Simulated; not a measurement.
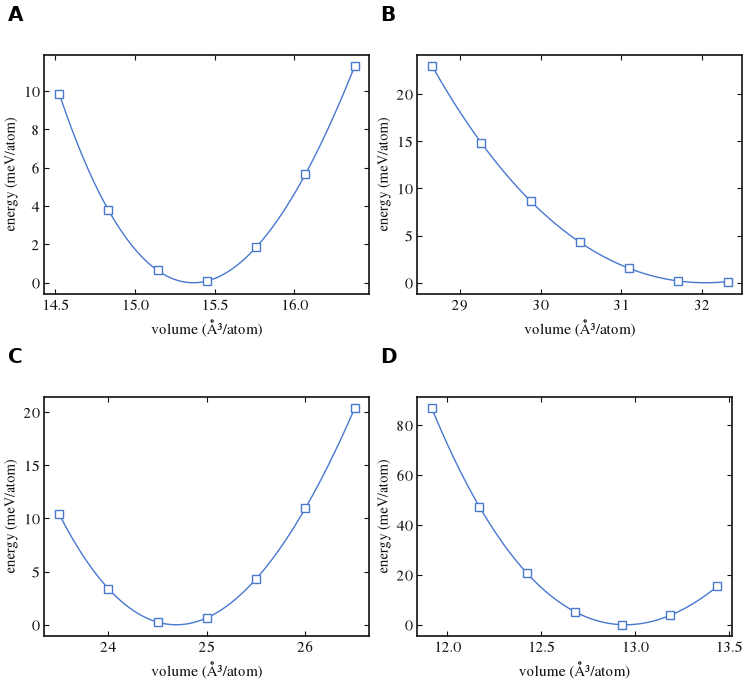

Each panel shows the energy against volume for one of these solids: RbCl, Pm-3m (No. 221); Sc, P6_3/mmc (No. 194); SiOs, Pm-3m (No. 221); Zn, Im-3m (No. 229).

Method: all-electron LAPW DFT, no spin polarisation; energies at scaled volumes of the given cell, shape and fractions fixed, counted from the fit's minimum, third-order Birch-Murnaghan fit. Level: PBE.

Match the panels to the solids.

A is Zn (energy from 0.08 meV/atom to 11.30 meV/atom, V0 15.37 Å³/atom, B0 61.5 GPa); B is RbCl (energy from 0.12 meV/atom to 22.95 meV/atom, V0 32.04 Å³/atom, B0 16.5 GPa); C is Sc (energy from 0.25 meV/atom to 20.37 meV/atom, V0 24.69 Å³/atom, B0 54.3 GPa); D is SiOs (energy from 0.02 meV/atom to 86.72 meV/atom, V0 12.95 Å³/atom, B0 286 GPa).

For Sc, limits of the calculation: the atomic fractions, and in a volume scan the shape, are frozen while scaling, which makes layered, chain and framework solids too stiff.

Run times: 4 timed runs behind this (PBE equation of state) took 28 to 80 s of wall time each, on one thread of various Arm Neoverse and Intel Xeon processors. The hosts were shared, so the times are rough. The program was a development build.
